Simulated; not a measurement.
Au: several calculations on one system

**1. Relaxation**

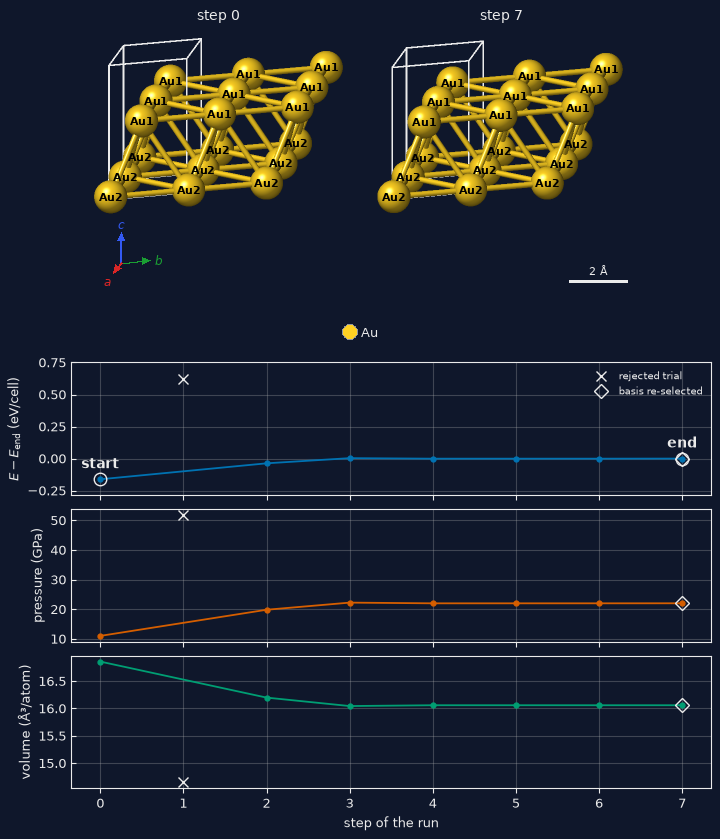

First and last geometry of a relaxation of crystalline Au (set up in P6_3/mmc), with the history of the run. The picture is a ball-and-stick view of the cell of the calculation, repeated 3 × 3 × 1 with one cell outlined, seen slightly off an axis.

Case: relaxed at 22 GPa.

Level of theory: DFT PBE, scalar-relativistic, plane waves, PAW.

The input:
```yaml
crystal:
  lattice:
    - [2.8571529801, 0.0, 0.0]
    - [-1.42857649, 2.4743670633, 0.0]
    - [0.0, 0.0, 4.7688590779]
  atoms:
    - { symbol: Au, position: [0.3333333333, 0.6666666667, 0.75] }
    - { symbol: Au, position: [0.6666666667, 0.3333333333, 0.25] }
basis:
  ecutwfc: 420
kpoints:
  mp_grid: { grid: [18, 18, 10] }
hamiltonian:
  xc: pbe
scf:
  occupations: { method: fermi_dirac, width: 0.15 }
output:
  forces: true
  stress: true
  eigenvalues: true
  write_density: true
  write_potential: true
  elf: true
  volumetric_format: npy
relax:
  adjacent_minimum: "off"
  f_tol: 0.001
  max_steps: 60
  cell: { stress_tol: 0.02, p_target: 22.0 }
```

Launched with:
```bash
dft run input.yaml --threads 1 --pin off --max-ram 3072MiB --backend cpu --events-out ev --progress --plain --runs-dir out
```

> What do the curves and the structures tell?

It converged. The atoms keep their places relative to the cell (all moves are under 0.005 Å). The drawn cell changes as follows: a = b 2.857 → 2.813 Å (−1.5 %), c 4.769 → 4.685 Å (−1.8 %); the volume changes by −4.7 %. Near-neighbour distances that change, for instance: Au1–Au2 2.899 → 2.851 Å, Au1–Au1 2.857 → 2.813 Å. The space group stays P6_3/mmc (No. 194). Over 5 accepted moves (7 points after the start) the energy rises by 0.162 eV per cell of the calculation. With the target pressure of 22 GPa, the enthalpy E + pV changes by −57.4 meV per cell of the calculation. All forces vanish by symmetry, so only the cell relaxes. The pressure goes from 11.01 to 22.01 GPa. The line search rejected the trial step at point 1 of the run, counted from 0. The SCF was repeated once at an unchanged geometry on a basis and grid sized afresh for the cell, which shifted the energy by 0.7 meV per cell of the calculation at most.

**2. Relaxation**

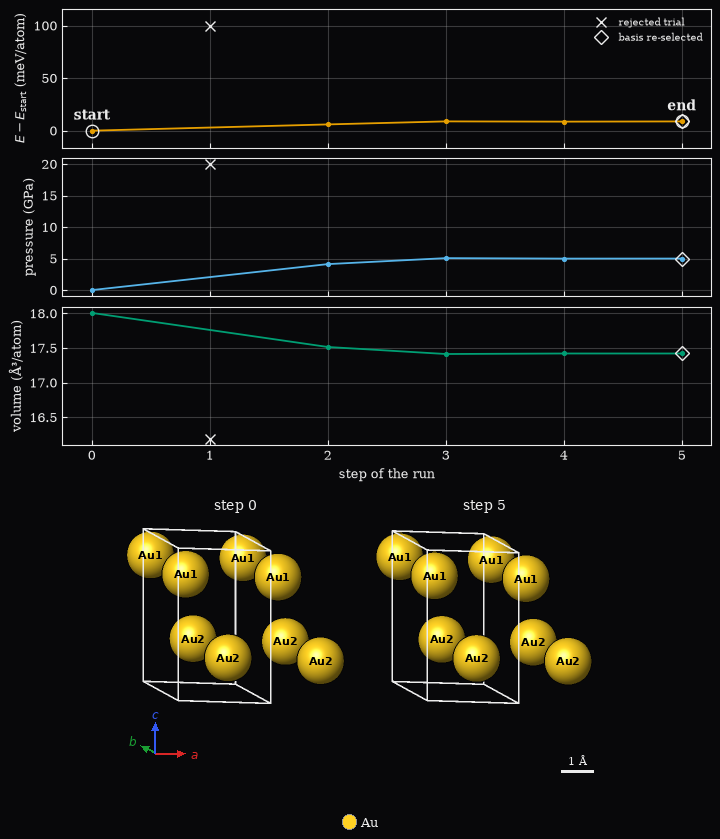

First and last geometry of a relaxation of crystalline Au (set up in P6_3/mmc), with the history of the run. Style: spheres-only. Shown: the cell of the calculation, repeated 2 × 2 × 1 with one cell outlined, slightly off an axis.

Case: relaxed at 5 GPa.

Computed with DFT PBE, scalar-relativistic, plane waves, PAW.

Input
```yaml
crystal:
  lattice:
    - [2.9158697421, 0.0, 0.0]
    - [-1.457934871, 2.5252172708, 0.0]
    - [0.0, 0.0, 4.8913943034]
  atoms:
    - { symbol: Au, position: [0.3333333333, 0.6666666667, 0.75] }
    - { symbol: Au, position: [0.6666666667, 0.3333333333, 0.25] }
basis:
  ecutwfc: 420
kpoints:
  mp_grid: { grid: [18, 18, 10] }
hamiltonian:
  xc: pbe
scf:
  occupations: { method: fermi_dirac, width: 0.15 }
output:
  forces: true
  stress: true
  eigenvalues: true
  write_density: true
  write_potential: true
  elf: true
  volumetric_format: npy
relax:
  adjacent_minimum: "off"
  f_tol: 0.001
  max_steps: 60
  cell: { stress_tol: 0.02, p_target: 5.0 }
```

Command:
```bash
dft run input.yaml --threads 1 --pin off --max-ram 3072MiB --backend cpu --events-out ev --progress --plain --runs-dir out
```

Question: Did the run converge, and what did it change?

Answer: It converged. No atom moves by more than 0.005 Å relative to the cell. The volume changes by −3.3 %, with a = b 2.916 → 2.887 Å (−1.0 %), c 4.891 → 4.828 Å (−1.3 %). Among the contacts that change: Au1–Au2 2.969 → 2.934 Å, Au1–Au1 2.916 → 2.887 Å. The space group stays P6_3/mmc (No. 194). After 3 accepted moves (5 points after the start) the energy has risen by 8.8 meV per atom. With the target pressure of 5 GPa, the enthalpy E + pV changes by −9.5 meV per atom. All forces vanish by symmetry, so only the cell relaxes. Pressure: 0.00 GPa at the start and 5.01 GPa at the end. The line search rejected the trial step at point 1 of the run, counted from 0. The SCF was repeated once at an unchanged geometry on a basis and grid sized afresh for the cell, which shifted the energy by 0.2 meV per atom at most.

**3. Scan**

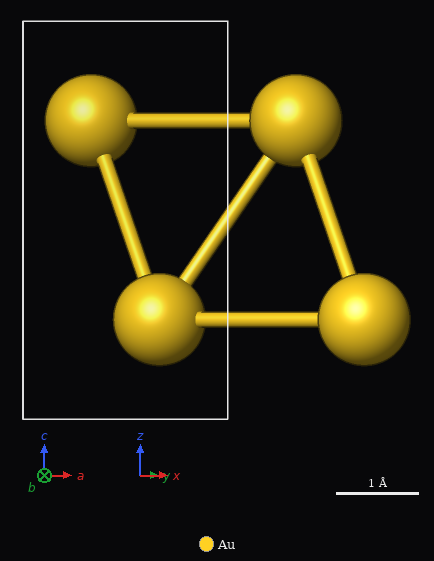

Energy scan for solid Au (P6_3/mmc), in which the ratio of the cell's length along z to its lengths across, counted as 1 for the reference, is changed at fixed volume (a c/a path), with the atoms kept at their fractional coordinates. x, y and z are the Cartesian axes of the input. The picture shows the reference cell. The picture is a ball-and-stick view of the cell of the calculation, repeated 2 × 2 × 1 with one cell outlined, seen along the b axis.

These are results of an electronic-structure code, DFT PBE, scalar-relativistic, plane waves, PAW, not measurements. Set-up: plane-wave cutoff 420 eV; k-point mesh 24 × 24 × 12; occupations gaussian; smearing width 0.15 eV; no spin polarisation. Energies (free energies at the smearing named) are counted from the cell as listed in its source, which wasn't relaxed.

The input:
```yaml
crystal:
  lattice:
    - [2.8999984104, 0.0, 0.0]
    - [-1.4499992052, 2.5114722944, 0.0]
    - [0.0, 0.0, 4.88]
  atoms:
    - { symbol: Au, position: [0.3333333333, 0.6666666667, 0.75] }
    - { symbol: Au, position: [0.6666666667, 0.3333333333, 0.25] }
basis:
  ecutwfc: 420
kpoints:
  mp_grid: { grid: [24, 24, 12] }
hamiltonian:
  xc: pbe
scf:
  occupations: { method: gaussian, width: 0.15 }
output:
  forces: true
  stress: true
  eigenvalues: true
```

Command:
```bash
dft run input.yaml --threads 1 --pin off --max-ram 2560MiB --backend cpu --events-out ev --progress --plain --runs-dir out
```

### Predict the energy profile (the relative ratio: 0.80, 0.85, 0.92, 0.96, 1.00, 1.05, 1.10, 1.20, 1.30).

```csv
axial ratio over its reference value,ΔE (meV/atom)
0.80,120.8
0.85,66.5
0.92,17.3
0.96,3.2
1.00,0.0
1.05,7.9
1.10,29.8
1.20,123.3
1.30,260.6
```

Of the computed points the lowest is at the relative ratio 1.00, 0.0 meV/atom. The end points stand at 120.8 meV/atom (0.80) and 260.6 meV/atom (1.30). The unrelaxed reference is under a pressure of 1.9 GPa. The distortion keeps the space group P6_3/mmc. At the relative ratio 1.30 the cell of the drawing goes a 2.900 → 2.657 Å, b 2.900 → 2.657 Å, c 4.880 → 5.813 Å.

**4. Energy map**

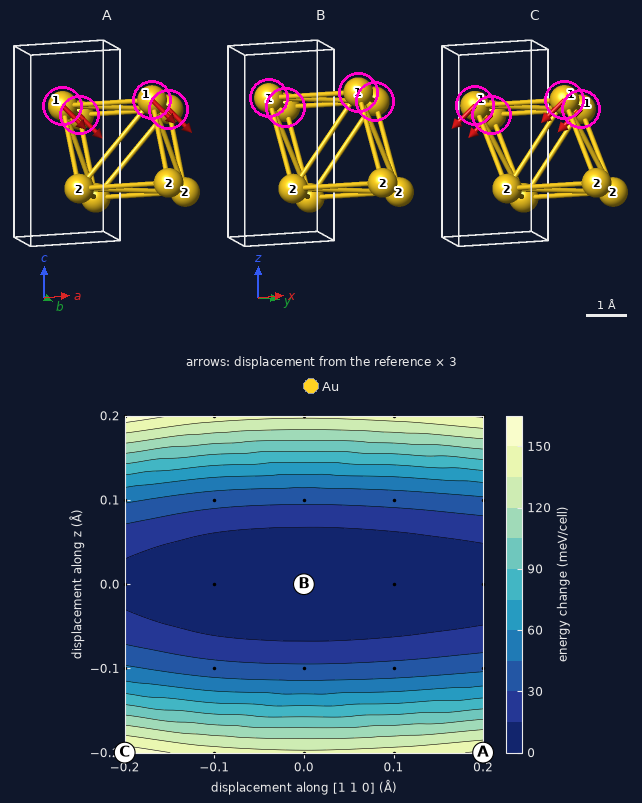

Energy scan for solid Au (P6_3/mmc), in which Au1 (one in each cell of 2 atoms) is moved over the plane of the Cartesian directions [1 1 0] and z, all else fixed. The map is interpolated between the computed points (dots). The lettered frames are marked on it. The picture is a ball-and-stick view of the cell of the calculation, repeated 2 × 2 × 1 with one cell outlined, seen nearly along the normal of the scanned plane. The ringed atoms are those of the scanned coordinates. Red arrows: displacements from the reference.

These are results of an electronic-structure code, DFT PBE, scalar-relativistic, plane waves, PAW, not measurements. (plane-wave cutoff 420 eV; k-point mesh 18 × 18 × 10; occupations gaussian; smearing width 0.15 eV; no spin polarisation). Energies (free energies at the smearing named) are counted from the cell as listed in its source, which wasn't relaxed.

Where is the lowest point of the map, and what else does it tell?

In pairs of (displacement along [1 1 0] (Å); displacement along z (Å)): the lowest computed point lies at (0.00, 0.00) (0.0 meV/cell), the highest at (−0.20, −0.20), (−0.20, 0.20) (159.3 meV/cell).  Over the ranges scanned the energy rises more along the second axis, the displacement along z. The frames lie at A (0.20, −0.20): 152.2 meV/cell, B (0.00, 0.00): 0.0 meV/cell, C (−0.20, −0.20): 159.3 meV/cell.

The computed points:

Rows: displacement along [1 1 0] (Å); columns: displacement along z (Å); values in meV/cell.

|  | −0.20 | −0.10 | 0.00 | 0.10 | 0.20 |
| --- | --- | --- | --- | --- | --- |
| −0.20 | 159.3 | 47.7 | 11.8 | 47.7 | 159.3 |
| −0.10 | 142.9 | 36.7 | 2.6 | 36.7 | 142.9 |
| 0.00 | 138.1 | 33.6 | 0.0 | 33.6 | 138.1 |
| 0.10 | 142.0 | 36.0 | 1.9 | 36.0 | 142.0 |
| 0.20 | 152.2 | 42.1 | 6.7 | 42.1 | 152.2 |

Wall time of the runs with 2 atoms in the input, where recorded: PBE single point (24 runs), 2.2 to 23 s each on one thread of AMD EPYC 9R45 (Zen 5); PBE cell relaxation (2 runs), 24 to 28 s each on one thread of Intel Xeon 6975P-C (Granite Rapids). Each time covers all that its run computed. The hosts were shared, and the program was a development build.
